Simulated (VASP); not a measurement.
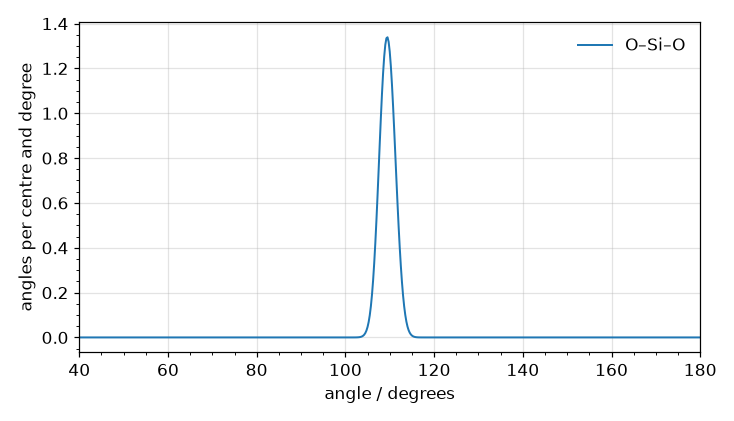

Bond-angle distributions computed from the structure of SiO₂; each angle is a Gaussian of σ = 1.5°. Bonds counted: O–Si up to 2.05 Å. It is based on a cell listed in the Materials Project, as set up for an electronic-structure calculation.

**Where do the angles cluster?**

O–Si–O: 108–111° (6 per centre)

**What coordination geometry do the angles point to, counting the bonds named above alone?**

Si has 4 O neighbours in a tetrahedral arrangement.

The structure has space group P3_121 (No. 152); other forms of this composition would give other results.

Timing: the PBE single point behind this (9 atoms in its input) took 89 s (wall time) on one MPI rank of Intel Xeon Platinum 8488C (Sapphire Rapids). Launch command: `mpirun -np 1 vasp_std > vasp.out`. The host was shared with other jobs.
